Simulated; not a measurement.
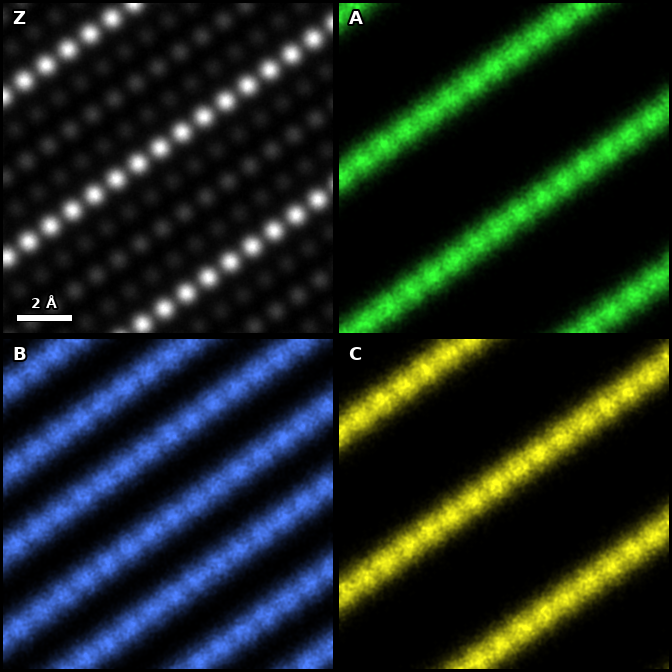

MgZnO2 (R-3m, No. 166) along [310]. Panel Z: Simulated incoherent Z contrast: every atom adds Z^1.6 spread by a probe of 0.56 Å full width; channelling and multiple scattering are left out. The probe carries 25 % of its weight in a tail 2.5 times as wide. Shot noise was added. The other panels are simulated element maps (the number of atoms of one element along the beam, blurred by 0.9 Å, with counting noise; each on its own scale, no channelling). Structure: the input geometry of a calculation.

```yaml
crystal:
  lattice:
    - [3.04363, 0.00000, 0.00000]
    - [-1.52181, 2.63586, 0.00000]
    - [0.00000, 0.00000, 14.83941]
  atoms:
    - { symbol: Mg, position: [0.00000, 0.00000, 0.00000] }
    - { symbol: Zn, position: [0.66667, 0.33333, 0.83333] }
    - { symbol: O, position: [0.33333, 0.66667, 0.91958] }
    - { symbol: O, position: [0.00000, 0.00000, 0.74709] }
    - { symbol: Mg, position: [0.66667, 0.33333, 0.33333] }
    - { symbol: Zn, position: [0.33333, 0.66667, 0.16667] }
    - { symbol: O, position: [0.00000, 0.00000, 0.25291] }
    - { symbol: O, position: [0.66667, 0.33333, 0.08042] }
    - { symbol: Mg, position: [0.33333, 0.66667, 0.66667] }
    - { symbol: Zn, position: [0.00000, 0.00000, 0.50000] }
    - { symbol: O, position: [0.66667, 0.33333, 0.58625] }
    - { symbol: O, position: [0.33333, 0.66667, 0.41375] }
```

Question: Which element does each lettered map show?

Answer: A: Mg, B: O, C: Zn. The projected cell (1.00 × 4.96 Å, 94°) holds 4 columns: 2 of O, 1 of Mg and 1 of Zn. No column is shared by two of the mapped elements.

Cost: the PBEsol single point behind this (4 atoms in its input) took 8.8 s of wall time on one thread (processor not recorded). Launch command: `dft run input.yaml --threads 1 --pin off --max-ram 1228MiB --backend cpu --events-out ev --progress --plain --runs-dir out`. The program was a development build.
